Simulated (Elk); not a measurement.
Field-gradient calculation, with input and output: Ho (part 2 of 2)

Ho (P6₃/mmc, 2 atoms in the cell); DFT, PBE, all-electron APW+lo, Dirac cores, scalar-relativistic bands, spin-polarised (Elk 11.2.3 (patched build)); R·Gmax 8, 9×9×5 k-mesh, collinear spins. The structure derives from a Materials Project entry. The run did not end well. It belongs to a series of runs on one base structure; here: maxscl = 6.

Geometry of the input (Å; fractional positions):
```
3.6151  0.0000  0.0000
-1.8075  3.1308  0.0000
0.0000  0.0000  5.5425
Ho 0.3333  0.6667  0.2500
Ho 0.6667  0.3333  0.7500
```

INFO.OUT, continued:
```
Charges :
 core                        :    92.00000000
 valence                     :    42.00000000
 interstitial                :    8.602729467
 muffin-tins (core leakage)
  species : 1 (Ho)
   atom 1                    :    62.69863527     (  0.4702257797E-05)
   atom 2                    :    62.69863527     (  0.4702257797E-05)
 total in muffin-tins        :    125.3972705
 total calculated charge     :    134.0000822
 total charge                :    134.0000000
 error                       :   0.8223130655E-04

Moments :
 interstitial                :   0.3248481079
 muffin-tins
  species : 1 (Ho)
   atom 1                    :    5.214987311
   atom 2                    :    5.214987311
 total in muffin-tins        :    10.42997462
 total moment                :    10.75482273

RMS change in Kohn-Sham potential (target) :    4.084031806     (  0.1000000000E-05)
Absolute change in total energy (target)   :    145.3320485     (  0.1000000000E-04)

┌─────────────────┐
│ Loop number : 6 │
└─────────────────┘

Reached self-consistent loops maximum

Energies :
 Fermi                       :     0.53208447309073E-01
 sum of occupied eigenvalues :     -15531.169042551
 electron kinetic            :      27894.898131341
 core electron kinetic       :      27127.907882334
 Coulomb                     :     -52635.916927426
 Coulomb potential           :     -42350.621088803
 nuclear-nuclear             :     -2174.3156115441
 electron-nuclear            :     -58611.359648082
 Hartree                     :      8149.7583321997
 Madelung                    :     -31460.606383025
 xc potential                :     -1075.3446702814
 xc effective B-field        :    -0.37983531086895E-01
 external B-field            :      0.0000000000000
 exchange                    :     -546.15887238607
 correlation                 :     -7.9922691886661
 electron entropic           :    -0.13775342702010E-01
 total energy                :     -25295.183713003
 (external B-field energy excluded from total)

Density of states at Fermi energy :    480.2944338
 (states/Hartree/unit cell)

Estimated indirect band gap :   0.1779797443E-02
 from k-point 5 to k-point 1
Estimated direct band gap   :   0.2088364097E-02
 at k-point 1

Charges :
 core                        :    92.00000000
 valence                     :    42.00000000
 interstitial                :   0.3823585919
 muffin-tins (core leakage)
  species : 1 (Ho)
   atom 1                    :    66.80882070     (  0.2265061198E-05)
   atom 2                    :    66.80882070     (  0.2265061198E-05)
 total in muffin-tins        :    133.6176414
 total calculated charge     :    134.0000960
 total charge                :    134.0000000
 error                       :   0.9599445713E-04

Moments :
 interstitial                :  -0.2201128410E-01
 muffin-tins
  species : 1 (Ho)
   atom 1                    :    1.012186523
   atom 2                    :    1.012186523
 total in muffin-tins        :    2.024373046
 total moment                :    2.002361762

┌──────────────────────────────┐
│ Self-consistent loop stopped │
└──────────────────────────────┘

Warning : forces or DFT+U at lmaxo under 8 : 7

Wrote STATE.OUT

Warning : forces can be off the total's slope at a low rgkmax or by a GGA

Largest force by the states left out of the second variation :     0.00000000
 (Hartree/bohr; it is in the forces, without the answer of the potential: more empty states, nempty, lower it)

Forces :
 species :    1 (Ho)
  atom :    1
   Hellmann-Feynman          :    -0.00000000    0.00000000   -0.00000000
   IBS                       :     0.00000000   -0.00000000    0.00000000
   total force               :     0.00000000    0.00000000    0.00000000
   total magnitude           :     0.00000000
  atom :    2
   Hellmann-Feynman          :     0.00000000    0.00000000    0.00000000
   IBS                       :    -0.00000000   -0.00000000   -0.00000000
   total force               :    -0.00000000   -0.00000000   -0.00000000
   total magnitude           :     0.00000000
```

File EVALCORE.OUT:
```
Species :    1 (Ho), atom :    1
 n =  1, l =  0, k =  1 :   -2037.182652
 n =  2, l =  0, k =  1 :   -340.5030573
 n =  2, l =  1, k =  1 :   -324.0434728
 n =  2, l =  1, k =  2 :   -292.5524987
 n =  3, l =  0, k =  1 :   -76.04090064
 n =  3, l =  1, k =  1 :   -68.84672141
 n =  3, l =  1, k =  2 :   -62.27067412
 n =  3, l =  2, k =  2 :   -49.94793818
 n =  3, l =  2, k =  3 :   -48.51182984
 n =  4, l =  0, k =  1 :   -14.99006202
 n =  4, l =  1, k =  1 :   -12.13222286
 n =  4, l =  1, k =  2 :   -10.65029469
 n =  4, l =  2, k =  2 :   -5.945273263
 n =  4, l =  2, k =  3 :   -5.675054393

Species :    1 (Ho), atom :    2
 n =  1, l =  0, k =  1 :   -2037.182652
 n =  2, l =  0, k =  1 :   -340.5030573
 n =  2, l =  1, k =  1 :   -324.0434728
 n =  2, l =  1, k =  2 :   -292.5524987
 n =  3, l =  0, k =  1 :   -76.04090064
 n =  3, l =  1, k =  1 :   -68.84672141
 n =  3, l =  1, k =  2 :   -62.27067412
 n =  3, l =  2, k =  2 :   -49.94793818
 n =  3, l =  2, k =  3 :   -48.51182984
 n =  4, l =  0, k =  1 :   -14.99006202
 n =  4, l =  1, k =  1 :   -12.13222286
 n =  4, l =  1, k =  2 :   -10.65029469
 n =  4, l =  2, k =  2 :   -5.945273263
 n =  4, l =  2, k =  3 :   -5.675054393
```

File EFG.OUT:
```
(electric field gradient tensor is in Cartesian coordinates)


Species :    1 (Ho), atom :    1

 EFG tensor :
  0.1571037115      0.4271569880E-14  0.2293437547E-16
  0.4271569880E-14  0.1571037115     -0.9847059358E-17
  0.2293437547E-16 -0.9847059358E-17 -0.3142074231
 trace :   0.1609823386E-14
 eigenvalues :
 -0.3142074231      0.1571037115      0.1571037115


Species :    1 (Ho), atom :    2

 EFG tensor :
  0.1571037115      0.7760595083E-14  0.1343557969E-16
  0.7760595083E-14  0.1571037115     -0.9076377984E-17
  0.1343557969E-16 -0.9076377984E-17 -0.3142074231
 trace :   0.1665334537E-14
 eigenvalues :
 -0.3142074231      0.1571037115      0.1571037115
```

File MOSSBAUER.OUT:
```
Species :    1 (Ho), atom :    1

 approximate nuclear radius :   0.9754464560E-04
 number of mesh points to nuclear radius :    551
 Thomson radius :   0.3567840753E-02
 number of mesh points to Thomson radius :    848

 Contact density :
  at nuclear center         :    4628641.851
  at nuclear surface        :    830435.7101
  average in nuclear volume :    909436.0258
  at Thomson radius         :    206971.1009
  average in Thomson volume :    257516.0821

 Contact average in nuclear volume :
  moment (mu_B) :    3.311326601
  magnetic field :  -0.7394769225E-03
   tesla :   -173.8153497

 Contact average in Thomson volume :
  moment (mu_B) :   0.9072235149
  magnetic field :  -0.2025988172E-03
   tesla :   -47.62120791


Species :    1 (Ho), atom :    2

 approximate nuclear radius :   0.9754464560E-04
 number of mesh points to nuclear radius :    551
 Thomson radius :   0.3567840753E-02
 number of mesh points to Thomson radius :    848

 Contact density :
  at nuclear center         :    4628641.851
  at nuclear surface        :    830435.7101
  average in nuclear volume :    909436.0258
  at Thomson radius         :    206971.1009
  average in Thomson volume :    257516.0821

 Contact average in nuclear volume :
  moment (mu_B) :    3.311326601
  magnetic field :  -0.7394769225E-03
   tesla :   -173.8153497

 Contact average in Thomson volume :
  moment (mu_B) :   0.9072235149
  magnetic field :  -0.2025988172E-03
   tesla :   -47.62120791
```

File LSJ.OUT:
```
Expectation values are computed only over the muffin-tin

Species : 1 (Ho)
 atom : 1
  L :  -0.3205407796E-18  0.2968555294E-18  0.8881868900E-15
  S :    0.000000000       0.000000000      0.6040524766
  J :  -0.3205407796E-18  0.2968555294E-18  0.6040524766
 atom : 2
  L :  -0.3205407796E-18  0.2968555294E-18  0.8881847724E-15
  S :    0.000000000       0.000000000      0.6040524766
  J :  -0.3205407796E-18  0.2968555294E-18  0.6040524766
```

File LINENGY.OUT:
```
Species : 1 (Ho), atom : 1
 APW functions :
  l = 0, energy derivative = 0 :   0.1500000000
  l = 1, energy derivative = 0 :   0.1500000000
  l = 2, energy derivative = 0 :   0.1500000000
  l = 3, energy derivative = 0 :   0.1500000000
  l = 4, energy derivative = 0 :   0.1500000000
  l = 5, energy derivative = 0 :   0.1500000000
  l = 6, energy derivative = 0 :   0.1500000000
  l = 7, energy derivative = 0 :   0.1500000000
  l = 8, energy derivative = 0 :   0.1500000000
  l = 9, energy derivative = 0 :   0.1500000000
  l = 10, energy derivative = 0 :   0.1500000000
 local-orbital functions :
  l.o. = 1, l = 0, energy derivative = 0 :   0.1500000000
  l.o. = 1, l = 0, energy derivative = 1 :   0.1500000000
  l.o. = 2, l = 1, energy derivative = 0 :   0.1500000000
  l.o. = 2, l = 1, energy derivative = 1 :   0.1500000000
  l.o. = 3, l = 2, energy derivative = 0 :   0.1500000000
  l.o. = 3, l = 2, energy derivative = 1 :   0.1500000000
  l.o. = 4, l = 3, energy derivative = 0 :   0.1500000000
  l.o. = 4, l = 3, energy derivative = 1 :   0.1500000000
  l.o. = 5, l = 3, energy derivative = 0 :   0.1500000000
  l.o. = 5, l = 3, energy derivative = 0 :  -0.8962885902E-02
  l.o. = 6, l = 0, energy derivative = 0 :   0.1500000000
  l.o. = 6, l = 0, energy derivative = 0 :   -1.620213635
  l.o. = 7, l = 1, energy derivative = 0 :   0.1500000000
  l.o. = 7, l = 1, energy derivative = 0 :  -0.6765345639
  l.o. = 8, l = 3, energy derivative = 0 :   0.1500000000
  l.o. = 8, l = 3, energy derivative = 1 :   0.1500000000
  l.o. = 8, l = 3, energy derivative = 2 :   0.1500000000

Species : 1 (Ho), atom : 2
 APW functions :
  l = 0, energy derivative = 0 :   0.1500000000
  l = 1, energy derivative = 0 :   0.1500000000
  l = 2, energy derivative = 0 :   0.1500000000
  l = 3, energy derivative = 0 :   0.1500000000
  l = 4, energy derivative = 0 :   0.1500000000
  l = 5, energy derivative = 0 :   0.1500000000
  l = 6, energy derivative = 0 :   0.1500000000
  l = 7, energy derivative = 0 :   0.1500000000
  l = 8, energy derivative = 0 :   0.1500000000
  l = 9, energy derivative = 0 :   0.1500000000
  l = 10, energy derivative = 0 :   0.1500000000
 local-orbital functions :
  l.o. = 1, l = 0, energy derivative = 0 :   0.1500000000
  l.o. = 1, l = 0, energy derivative = 1 :   0.1500000000
  l.o. = 2, l = 1, energy derivative = 0 :   0.1500000000
  l.o. = 2, l = 1, energy derivative = 1 :   0.1500000000
  l.o. = 3, l = 2, energy derivative = 0 :   0.1500000000
  l.o. = 3, l = 2, energy derivative = 1 :   0.1500000000
  l.o. = 4, l = 3, energy derivative = 0 :   0.1500000000
  l.o. = 4, l = 3, energy derivative = 1 :   0.1500000000
  l.o. = 5, l = 3, energy derivative = 0 :   0.1500000000
  l.o. = 5, l = 3, energy derivative = 0 :  -0.8962885902E-02
  l.o. = 6, l = 0, energy derivative = 0 :   0.1500000000
  l.o. = 6, l = 0, energy derivative = 0 :   -1.620213635
  l.o. = 7, l = 1, energy derivative = 0 :   0.1500000000
  l.o. = 7, l = 1, energy derivative = 0 :  -0.6765345639
  l.o. = 8, l = 3, energy derivative = 0 :   0.1500000000
  l.o. = 8, l = 3, energy derivative = 1 :   0.1500000000
  l.o. = 8, l = 3, energy derivative = 2 :   0.1500000000
```

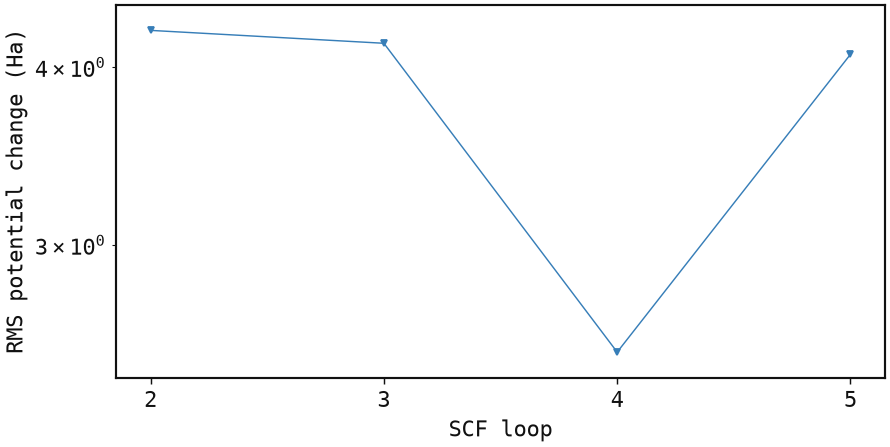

Figure 1. Convergence of the self-consistent field: RMS potential change against the SCF loop. The residual stalls near 4 and no longer falls.

Cost: the Elk run behind this (2 atoms in its input) lasted 58 s of wall time on one thread (processor not recorded).
